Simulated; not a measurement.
```cif
data_structure
_symmetry_space_group_name_H-M 'P 1'
_symmetry_Int_Tables_number 1
_cell_length_a 4.1826
_cell_length_b 4.1826
_cell_length_c 4.1826
_cell_angle_alpha 90.000
_cell_angle_beta 90.000
_cell_angle_gamma 90.000
_cell_volume 73.17
loop_
_atom_site_label
_atom_site_type_symbol
_atom_site_fract_x
_atom_site_fract_y
_atom_site_fract_z
_atom_site_occupancy
Ni1 Ni 0.00000 0.00000 0.00000 1
Ni2 Ni 0.50000 0.50000 0.00000 1
Ni3 Ni 0.50000 0.00000 0.50000 1
Ni4 Ni 0.00000 0.50000 0.50000 1
O1 O 0.50000 0.00000 0.00000 1
O2 O 0.00000 0.50000 0.00000 1
O3 O 0.00000 0.00000 0.50000 1
O4 O 0.50000 0.50000 0.50000 1
```

Space group Fm-3m; spin-polarised.

All numbers below come from Kohn-Sham DFT of a periodic cell, r2SCAN0, built-in PAW.

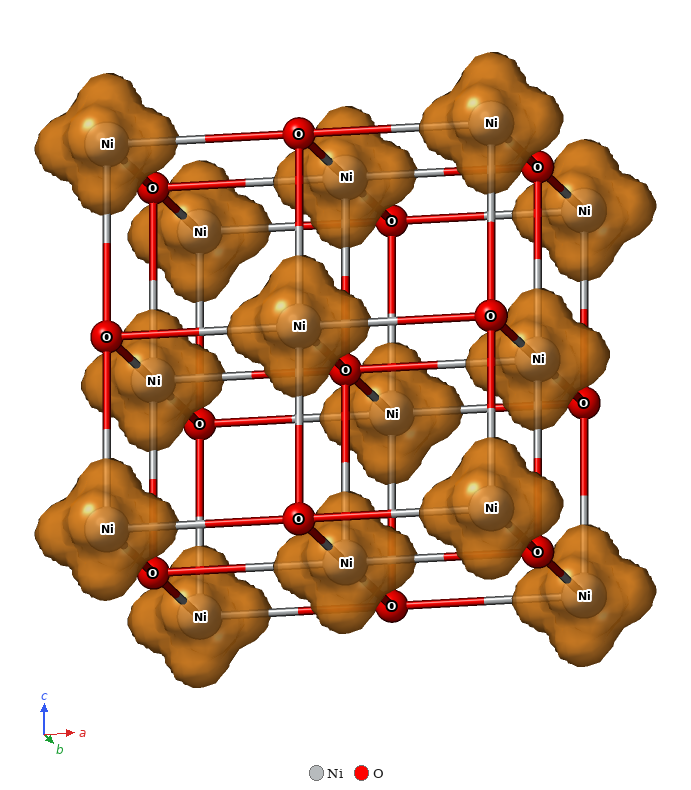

NiO. Isosurface of the spin density (up minus down) at +0.4 e/Å³ (orange), seen at an oblique angle. Sticks mark near contacts.

In a PAW calculation such maps are meaningful between the atoms, not at the nuclei.

Which atoms carry the moments, and with what signs?

The largest spin moments sit on Ni: +1.8 μB (×4) in one cell of 8 atoms, with smaller moments on other sites: O (up to +0.21 μB): parallel main moments (a ferromagnetic arrangement) in this solution. The cell of the calculation (2 atoms) carries 2.0 μB of net spin moment.

Run time: the run behind this (2 atoms in its input) took 29 s (wall time) on 2 threads of Arm Neoverse V1, with a peak memory of 0.87 GiB. The command was `dft run input.yaml --threads 2 --pin off --max-ram 5632MiB --backend cpu --events-out ev --progress --plain --runs-dir out`. The host was shared, so the time is rough. The program was a development build.
